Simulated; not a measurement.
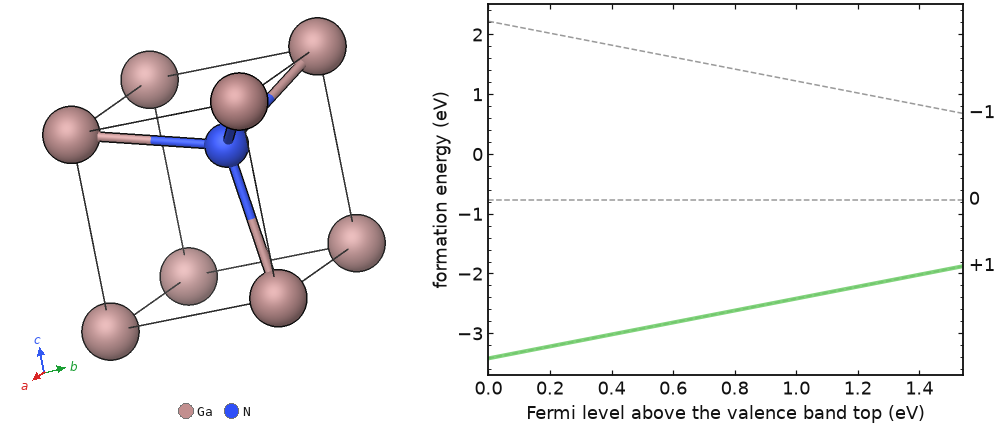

**Figure.** Formation energy of each charge state against the Fermi level for substitution (removed N, added O) in GaN. The thick line follows the lowest charge state; the axis spans the host's computed gap. The cell is drawn beside the plot.

Of the charges run, +1 is the lowest at every Fermi level in the gap, so no transition level between them lies inside it. Of the charges run, the lowest is +1 at the valence band top, +1 at mid-gap and +1 at the conduction band bottom, 1.54 eV higher. With the Fermi level at mid-gap the formation energy is −2.6 eV against the elements' standard states.

Calculation: charge states of a point defect in a periodic supercell, each relaxed, energies over the elements' standard states with the Fermi level at the host's valence band top, point-charge and potential alignment terms added, no band filling term, levels over that top; plane waves with PAW datasets; energies extrapolated to zero smearing. Level: PBE, allowed.

- host atoms in supercell: 32
- wave cutoff: 420 eV
- k mesh: 2×2×2
- occupations: Gaussian
- smearing width: 0.01 eV
- k shift: (0.5, 0.5, 0.5) (mesh steps)
- start displacement: 0 Å
- defect kind: substitution
- removed element: N
- added element: O
- defect place: (0.75, 0.75, 0.75) (fraction of the host cell vector)
- host gap: 1.541 eV
- static dielectric xx yy zz: (11, 11, 11)

Cell as given: a = 3.216 Å, b = 3.216 Å, c = 3.216 Å, α = 60.00°, β = 60.00°, γ = 60.00°; 2 atoms.

Keep in mind: a crossing between the sampled k points may be missed; charged cell in a neutralising background; coarse k mesh; fractional moment from partly filled bands; narrow smearing for a metal; potential alignment in doubt; small supercell; symmetry that the supercell leaves at the site kept.

Wall times with 32 atoms in the input: PBE single point, 6 s on 4 threads of Arm Neoverse V2; PBE relaxation (3 runs), 11 to 26 s each on 4 threads (processor not recorded). Launch command: `dft run input.yaml --threads 4 --pin off --max-ram 6144MiB --backend cpu --events-out ev --progress --plain --runs-dir out`. This isn't a like-for-like benchmark. Some machines were shared with other jobs. The program was a development build.
